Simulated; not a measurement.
**Single-point calculation, with input and output: MgTe**

System: MgTe (P6₃mc, 4 atoms in the cell).
Method: DFT, LDA, plane waves, PAW.

The structure derives from an entry of the Crystallography Open Database.

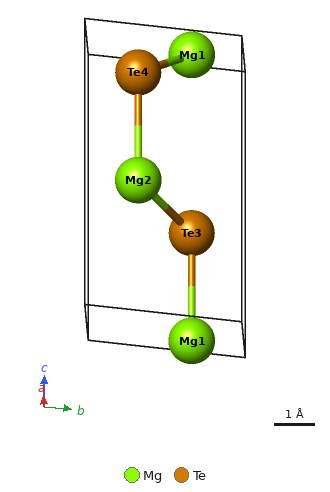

Figure 1. The input geometry (ball-and-stick view of the cell of the calculation, seen at an oblique angle; atoms are numbered from 1 in the order of the input). Near neighbours in the crystal (not all of them lie inside the picture): Mg has 4 Te at 2.76 Å; Te has 4 Mg at 2.76 Å.

## Input
```yaml
crystal:
  lattice:
    - [4.5106480738, 0.0, 0.0]
    - [-2.2553240369, 3.9063358194, 0.0]
    - [0.0, 0.0, 7.3385205614]
  atoms:
    - { symbol: Mg, position: [0.3333333333, 0.6666666667, 0.996710734] }
    - { symbol: Mg, position: [0.6666666667, 0.3333333333, 0.496710734] }
    - { symbol: Te, position: [0.3333333333, 0.6666666667, 0.373289266] }
    - { symbol: Te, position: [0.6666666667, 0.3333333333, 0.873289266] }
basis:
  ecutwfc: 520.0
kpoints:
  mp_grid: { grid: [9, 9, 4] }
hamiltonian:
  xc: lda
  pseudopotentials: { kind: paw }
scf:
  occupations: { method: fermi_dirac, width: 0.3 }
  n_extra_bands: 0
  max_iter: 100
output:
  forces: true
  eigenvalues: true
  stress: true
```

Run as:
```bash
dft run input.yaml --threads 1 --pin off --max-ram 2048MiB --backend cpu --events-out ev --progress --plain --runs-dir out
```

## The program's output
```
Error: inconsistent input (scf.n_extra_bands, scf.occupations.method): n_bands = 26 leaves no empty band above the 26 bands per channel that the deck's 52 electrons occupy, and the occupations search for the Fermi level (a smearing at a finite width, or tetrahedra): a level found among occupied bands alone can fill a metal as an insulator; raise scf.n_extra_bands until at least 27 bands are solved (omitted, it auto-derives to 36) (see scf.n_extra_bands in the input reference)
```

## Outcome

```tsv
quantity	value
outcome	refused by the program
space group (tolerance 0.01 Å)	P6₃mc (186)
hardware	1 thread of Arm Neoverse N1, 98 GiB of memory available, shared host
```

## Diagnosis

The input was spoiled on purpose: too few bands (`scf.n_extra_bands` and `scf.occupations`). Smearing needs empty bands above the Fermi level. The program refused the input: “inconsistent input (scf.n_extra_bands, scf.occupations.method): n_bands = 26 leaves no empty band above the 26 bands per channel that the deck's 52 electrons occupy, and the occupations search for the Fermi level (a smearing at a finite width, or tetrahedra): a level found among occupied bands alone can fill a metal as an insulator …”

Time and hardware: the run behind this (4 atoms in its input) lasted 0.22 s of wall time on one thread of Arm Neoverse N1. The machine was shared with other jobs. The program was a development build.
